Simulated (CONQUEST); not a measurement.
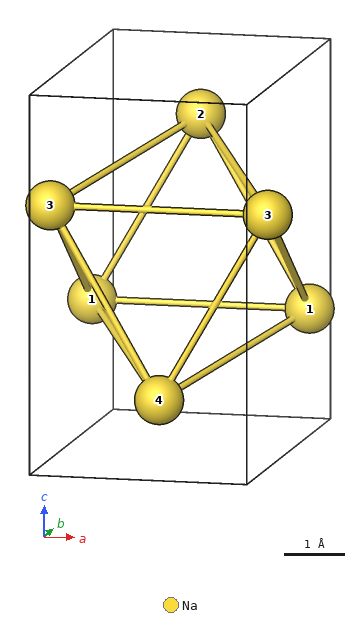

**Figure 1.** The structure (ball-and-stick view of the cell of the calculation, seen slightly off an axis; atoms are numbered from 1 in the order of the input). Near neighbours in the crystal (not all of them lie inside the picture): Na has 12 Na at 3.77 Å.

Run report: Na, density-of-states run

The run: density-of-states run of Na (P6₃/mmc, 4 atoms in the cell). Method and program: Kohn-Sham DFT of a periodic cell, LDA-PZ with D2, PseudoDojo NC LDA (CONQUEST 1.3).

The structure derives from an entry of the Crystallography Open Database.

**The input**
```
IO.Title Na
IO.Coordinates coords.dat
IO.FractionalAtomicCoords T
IO.Iprint 2
IO.Iprint_init 1
General.NumberOfSpecies 1
General.PseudopotentialType hamann
General.FunctionalType 1
General.DifferentFunctional T
General.DFT_D2 T
AtomMove.TypeOfRun static
AtomMove.FullStress T
Grid.GridCutoff 100
DM.SolutionMethod diagon
Diag.MPMesh T
Diag.GammaCentred T
Diag.MPMeshX 5
Diag.MPMeshY 3
Diag.MPMeshZ 3
Diag.kT 0.00367493
minE.SCTolerance 1e-6
SC.MaxIters 100
IO.AtomChargeOutput T
IO.writeDOS T
IO.write_proj_DOS T
%block ChemicalSpeciesLabel
1 22.990 Na
%endblock
```

Machine: 1 thread of Intel Xeon (Granite Rapids), 16 GiB of memory available, shared host.

Launch command:
```bash
Conquest
```

**What the program printed**
```
Simulation cell dimensions:     7.1186 a0 x    11.6294 a0 x    12.3298 a0

      Atomic coordinates (a0)
         Atom         X         Y         Z  Species
            1    0.0000    8.7220    4.1099        1
            2    3.5593    8.7220   10.2748        1
            3    0.0000    2.9073    8.2198        1
            4    3.5593    2.9073    2.0550        1

         Monkhorst-Pack mesh:   5 x   3 x   3 gamma-centred
        This calculation includes non-local pseudopotentials,
         with a maximum core radius of     10.33301948

    Job title: Na
    Job to be run: static calculation

    Ground state search:
      Support functions represented with PAO basis
      1:1 PAO to SF mapping
      Non-spin-polarised electrons
      Solving for the K matrix using diagonalisation
      Using Fermi-Dirac smearing

    Integration grid size:     36 x   60 x   60

    Integration grid spacing:  0.198 a0 x 0.194 a0 x 0.205 a0

    Number of species:  1
    --------------------------------------------------------
    |   #  mass (au)  Charge (e)  SF Rad (a0)  NSF  Label  |
    --------------------------------------------------------
    |   1     22.990       9.000       10.686    5  Na     |
    --------------------------------------------------------
          SCF tolerance:                 0.00000100
          SCF iterations:               100

  Error in process    1
  DFT-D2 only compatible with PBE and rPBE

MPI_ABORT
```

**File coords.dat**
```
    7.1185983115     0.0000000000     0.0000000000
    0.0000000000    11.6293745709     0.0000000000
    0.0000000000     0.0000000000    12.3297739539
4
  0.0000000000   0.7500000000   0.3333333330 1 T T T
  0.5000000000   0.7500000000   0.8333333330 1 T T T
  0.0000000000   0.2500000000   0.6666666670 1 T T T
  0.5000000000   0.2500000000   0.1666666670 1 T T T
```

**What the run reported**

| quantity | value |
| --- | --- |
| outcome | refused by the program |
| space group (tolerance 0.01 Å) | P6₃/mmc (194) |

The program refused the input: “Error: DFT-D2 only compatible with PBE and rPBE”

The CONQUEST run behind this lasted 0.52 s of wall time on one thread of Intel Xeon 6975P-C (Granite Rapids). The machine was shared, so the time is rough.
